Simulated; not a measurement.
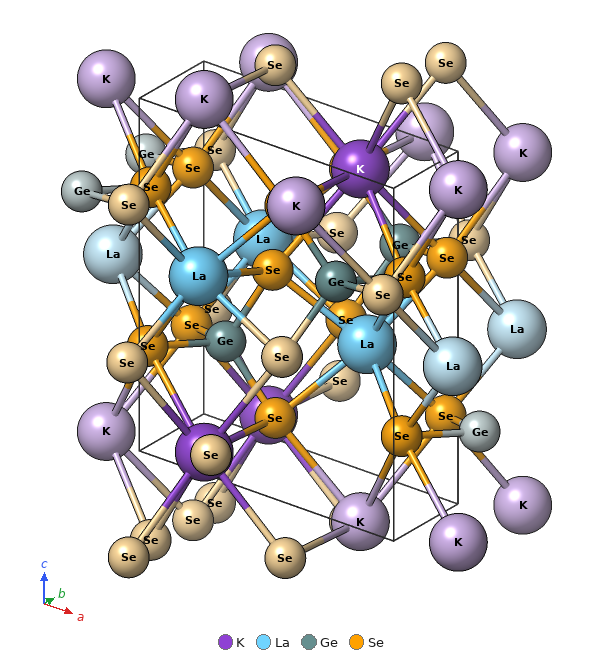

A ball-and-stick rendering, viewed slightly off an axis. The wireframe shows the conventional unit cell. Bonds that leave the box are completed with the atoms at their other ends, in fainter colours.

KLaGeSe₄, space group P2_1 (No. 4), a = 6.962 Å, b = 7.118 Å, c = 9.049 Å, α = 90.00°, β = 107.58°, γ = 90.00°. The structure comes from a structure listed in the Materials Project. Earlier steps of the study may have refined or changed the cell and positions. A calculation with the program used it as input.

This one geometry was computed with an electronic-structure code (DFT, plane waves, PAW) at five levels of theory: PBE with spin-orbit coupling, r2SCAN, HSE06, PBE and PBE0. It was relaxed beforehand with r2SCAN.

### How does the band gap change with the level of theory?

PBE with spin-orbit coupling: a gap of 1.69 eV, indirect; PBE: a gap of 1.75 eV, indirect; r2SCAN: a gap of 2.11 eV, indirect; HSE06: a gap of 2.63 eV, indirect; PBE0: a gap of 3.33 eV, indirect.

### Collect the results in a table.

| level | cutoff (eV) | k-mesh of the run's cell | gap (eV) | pressure (GPa) |
| --- | --- | --- | --- | --- |
| PBE with spin-orbit coupling | 420 | 4×4×4 | 1.69 | 1.1 |
| r2SCAN | 500 | 4×4×4 | 2.11 | 0.0 |
| HSE06 | 420 | 2×2×2 | 2.63 | 0.0 |
| PBE | 420 | 4×4×4 | 1.75 | 1.1 |
| PBE0 | 420 | 2×2×2 | 3.33 | 0.0 |

Gaps are taken on the k-mesh, the band path or extra points of each run.

Time and hardware: 5 timed runs behind this (inputs of 14 atoms) took 22 s to 2.5 min of wall time each (median 34 s), on one NVIDIA H100 GPU, with 2 threads of AMD EPYC 7R13 (Zen 3). For example: r2SCAN single point, 22 s; PBE band structure, 29 s; PBE0 single point, 2 min; HSE06 single point, 2.5 min. The times give a sense of scale, and aren't a controlled comparison. The hosts were shared with other jobs. The program was a development build.
